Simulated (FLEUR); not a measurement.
## ZrS: 7 runs along one coordinate

System: ZrS (Fm-3m, 2 atoms in the cell).
Method: Kohn-Sham DFT of a periodic cell, PBE, all-electron, no spin polarisation (FLEUR MaX-R8.1 (later development tree)).

The 7 runs differ only in the geometry, by an even scaling of the cell at fixed fractional positions. The structure derives from an entry of the Crystallography Open Database.

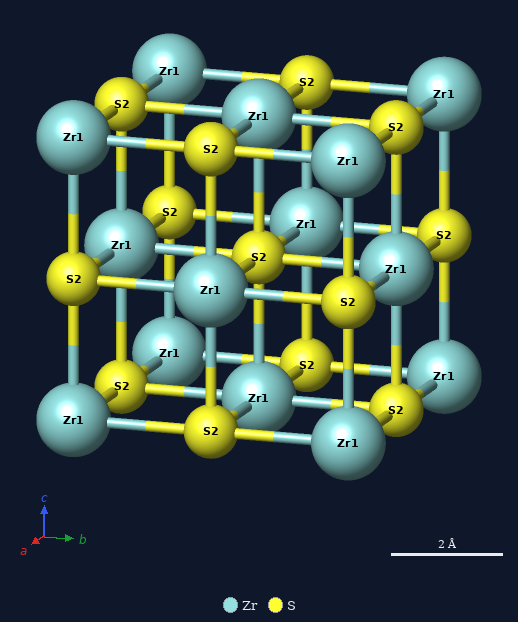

Figure 1. The structure of run 4 (ball-and-stick view of the cell 4 times as large as that of the calculation, set on its symmetry axes, seen slightly off an axis; atoms are numbered from 1 in the order of the input).

**Input of run 4**
```
<?xml version="1.0" encoding="UTF-8" standalone="no"?>
<fleurInput fleurInputVersion="0.39">
   <comment>
      ZrS                                                                                                 
   </comment>
   <calculationSetup>
      <cutoffs Kmax="4.35" Gmax="13.5" GmaxXC="13.5" numbands="0"/>
      <scfLoop itmax="60" minDistance="0.00001" maxIterBroyd="15" imix="Anderson" alpha="0.05" precondParam="0.0" spinf="2.0" sdNocoIR="T"/>
      <coreElectrons ctail="T" frcor="F" kcrel="0" coretail_lmax="0"/>
      <xcFunctional name="pbe" relativisticCorrections="F"/>
      <magnetism jspins="1"/>
      <soc l_soc="F" theta="0.0" phi="0.0" spav="F"/>
      <expertModes spex="0" secvar="F"/>
      <geometryOptimization l_f="T" forcealpha="1.0" forcemix="BFGS" epsdisp="0.0005" epsforce="0.0002"/>
      <ldaU l_linMix="F" mixParam="0.05" spinf="1.0"/>
   </calculationSetup>
   <cell>
      <bzIntegration valenceElectrons="18.0" mode="hist" fermiSmearingEnergy="0.00183747">
         <kPointListSelection listName="default-1"/>
         <!-- k-points included here -->
         <xi:include xmlns:xi="http://www.w3.org/2001/XInclude" href="kpts.xml"> </xi:include>
      </bzIntegration>
      <!-- symmetry operations included here -->
      <xi:include xmlns:xi="http://www.w3.org/2001/XInclude" href="sym.xml"> </xi:include>
      <bulkLattice scale="1.0">
         <bravaisMatrix>
            <row-1>    0.0000000000000000     4.9605310770749993     4.9605310770749993</row-1>
            <row-2>    4.9605310770749993     0.0000000000000000     4.9605310770749993</row-2>
            <row-3>    4.9605310770749993     4.9605310770749993     0.0000000000000000</row-3>
         </bravaisMatrix>
      </bulkLattice>
   </cell>
   <atomSpecies>
      <species name="Zirconium (Zr)" element="Zr" atomicNumber="40">
         <mtSphere radius="2.55" gridPoints="869" logIncrement="0.015"/>
         <atomicCutoffs lmax="11" lnonsphr="8"/>
         <electronConfig flipSpins="F">
            <coreConfig>(1s1/2) (2s1/2) (2p1/2) (2p3/2) (3s1/2) (3p1/2) (3p3/2) (3d3/2) (3d5/2)</coreConfig>
            <valenceConfig>(4s1/2) (4p1/2) (4p3/2) (5s1/2) (4d3/2) (4d5/2)</valenceConfig>
            <stateOccupation state="(4d3/2)" spinUp="0.400000" spinDown="0.400000"/>
            <stateOccupation state="(4d5/2)" spinUp="0.600000" spinDown="0.600000"/>
         </electronConfig>
         <energyParameters s="5" p="5" d="4" f="4"/>
         <lo type="SCLO" l="0" n="4" eDeriv="0"/>
         <lo type="SCLO" l="1" n="4" eDeriv="0"/>
         <lo type="SCLO" l="1" n="4" eDeriv="1"/>
         <lo type="SCLO" l="2" n="4" eDeriv="2"/>
         <lo type="SCLO" l="3" n="4" eDeriv="2"/>
      </species>
      <species name="Sulfur (S)" element="S" atomicNumber="16">
         <mtSphere radius="1.91" gridPoints="651" logIncrement="0.018"/>
         <atomicCutoffs lmax="8" lnonsphr="6"/>
         <electronConfig flipSpins="F">
            <coreConfig>(1s1/2) (2s1/2) (2p1/2) (2p3/2)</coreConfig>
            <valenceConfig>(3s1/2) (3p1/2) (3p3/2)</valenceConfig>
            <stateOccupation state="(3p1/2)" spinUp="0.666667" spinDown="0.666667"/>
            <stateOccupation state="(3p3/2)" spinUp="1.333333" spinDown="1.333333"/>
         </electronConfig>
         <energyParameters s="3" p="3" d="3" f="4"/>
         <lo type="SCLO" l="0" n="3" eDeriv="2"/>
         <lo type="SCLO" l="1" n="3" eDeriv="2"/>
         <lo type="SCLO" l="2" n="3" eDeriv="2"/>
         <lo type="SCLO" l="3" n="4" eDeriv="2"/>
      </species>
   </atomSpecies>
   <atomGroups>
      <atomGroup species="Zirconium (Zr)">
         <relPos label="                   1">.0000000000 .0000000000 .0000000000</relPos>
         <force calculate="T" relaxXYZ="TTT"/>
      </atomGroup>
      <atomGroup species="Sulfur (S)">
         <relPos label="                   2">1.000/2.000 1.000/2.000 1.000/2.000</relPos>
         <force calculate="T" relaxXYZ="TTT"/>
      </atomGroup>
   </atomGroups>
   <output dos="F" band="F" slice="F">
      <checks vchk="F" cdinf="F"/>
      <bandDOS minEnergy="-.5*Htr" maxEnergy="0.5*Htr" sigma="0.015" storeEVData="T"/>
      <vacuumDOS vacdos="F" integ="F" star="F" nstars="0" locx1="0.0" locy1="0.0" locx2="0.0" locy2="0.0" nstm="0" tworkf="0.0"/>
      <unfoldingBand unfoldBand="F" supercellX="1" supercellY="1" supercellZ="1"/>
      <plotting iplot="0" polar="F">
         <plot TwoD="T" vec1="  1.0  0.0  0.0" vec2="  0.0  1.0  0.0" vec3="  0.0  0.0  1.0" zero="  0.0  0.0  0.0" file="plot"/>
      </plotting>
      <chargeDensitySlicing numkpt="0" minEigenval="0.0" maxEigenval="0.0" nnne="0" pallst="F"/>
      <specialOutput eonly="F"/>
      <moessbauerParams electricFieldGradient="T" isomerShift="T" coreHyperfine="T" valenceHyperfine="T"/>
      <magneticCircularDichroism mcd="F" energyLo="-10.0" energyUp="0.0"/>
   </output>
  <!-- We include the file relax.xml here to enable relaxations (see documentation) -->
  <xi:include xmlns:xi="http://www.w3.org/2001/XInclude" href="relax.xml"> <xi:fallback/> </xi:include>
</fleurInput>
```

Command:
```bash
inpgen -f crystal.txt -profile fastHighL; fleur_MPI
```

Lattice vectors (Å) and fractional positions of run 4:
```
   0.000000    2.625000    2.625000
   2.625000    0.000000    2.625000
   2.625000    2.625000    0.000000
Zr  0.000000  0.000000  0.000000
S   0.500000  0.500000  0.500000
```

Run 6 has the same physical settings and fractional positions; its lattice vectors (Å) are:
```
   0.000000    2.659543    2.659543
   2.659543    0.000000    2.659543
   2.659543    2.659543    0.000000
```

**Results, with one run withheld**

| run | volume per atom (Å³) | free energy per atom, from the lowest run given (meV) |
| --- | --- | --- |
| 1 | 17.003 | 18.59 |
| 2 | 17.364 | 5.71 |
| 3 | 17.726 | 0.00 |
| 4 | 18.088 | 0.67 |
| 5 | 18.450 | 7.06 |
| 6 | 18.811 | ? |
| 7 | 19.173 | 34.59 |

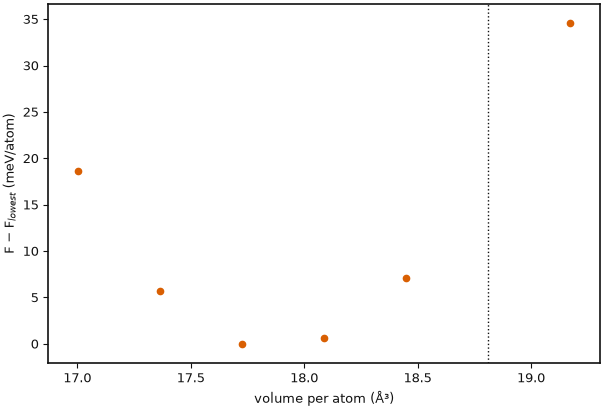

Figure 2. Free energy per atom of the runs given; the dotted line marks run 6.

What should run 6 give?

A cubic polynomial in V^(−2/3) (the Birch–Murnaghan form), fitted to the 6 runs given, misses them by at most 0.01 meV per atom. With x = V^(−2/3) − 0.14590 Å⁻², it reads F = −0.32399 − 672.14 x + 7.8207e+05 x² + 1.6087e+06 x³ (meV per atom). At run 6 it gives 18.53 meV per atom, and the run itself gives 18.54. The fit has its minimum at 17.865 Å³ per atom, where V d²F/dV² gives 134 GPa: the bulk modulus at this level, since symmetry fixes the shape and the positions.

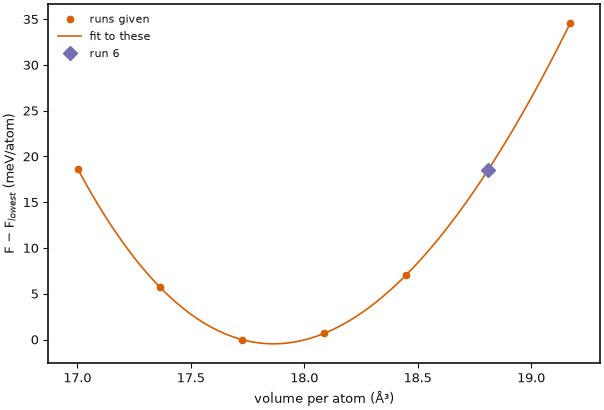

Figure 3. The fit and the withheld run.

**Output (run 6)**
```
Welcome to FLEUR        (www.flapw.de)
      MaX-Release 8.1          (www.max-centre.eu)

 ========== k-point set info ==========
 Selected k-point list: default-1
 k-point list type: mesh
 9 x 9 x 9
 Number of k points: 35

 ------------Calculation Setup---------------------------
 Number of MPI-tasks      :            1
 Number of PE/node        :            1
 Number of OMP-threads    :            1
 Most efficient MPI parallelization for:
           1           5           7          35
 Additional eigenvalue parallelization possible
 Number of basis functions:          431
 Approximate size of matrices (H+S) per k-point:         0.003 GB
 --------------------------------------------------------

 Iteration:     1   Distance:       5.42009428 me/bohr^3

 Iteration:     2   Distance:       4.83570068 me/bohr^3

 Iteration:     3   Distance:       2.33258991 me/bohr^3

 Iteration:     4   Distance:       1.32884245 me/bohr^3

 Iteration:     5   Distance:       0.56109176 me/bohr^3

 Iteration:     6   Distance:       0.08982799 me/bohr^3

 Iteration:     7   Distance:       0.06766731 me/bohr^3

 Iteration:     8   Distance:       0.01248555 me/bohr^3

 Iteration:     9   Distance:       0.00770041 me/bohr^3

 Iteration:    10   Distance:       0.00109185 me/bohr^3

 Iteration:    11   Distance:       0.00035411 me/bohr^3

 Iteration:    12   Distance:       0.00021925 me/bohr^3

 Iteration:    13   Distance:       0.00002374 me/bohr^3

 Iteration:    14   Distance:       0.00002837 me/bohr^3

 Iteration:    15   Distance:       0.00000199 me/bohr^3

 ********************************************************************
 Run finished successfully
 Stop message:
   all done
 ********************************************************************
```

Wall time of the runs with 2 atoms in the input: PBE equation of state (6 runs), 30 to 35 s each; PBE single point, 54 s. They ran on one thread of Arm Neoverse V1. This isn't a like-for-like benchmark. The hosts were shared, so the times are rough.
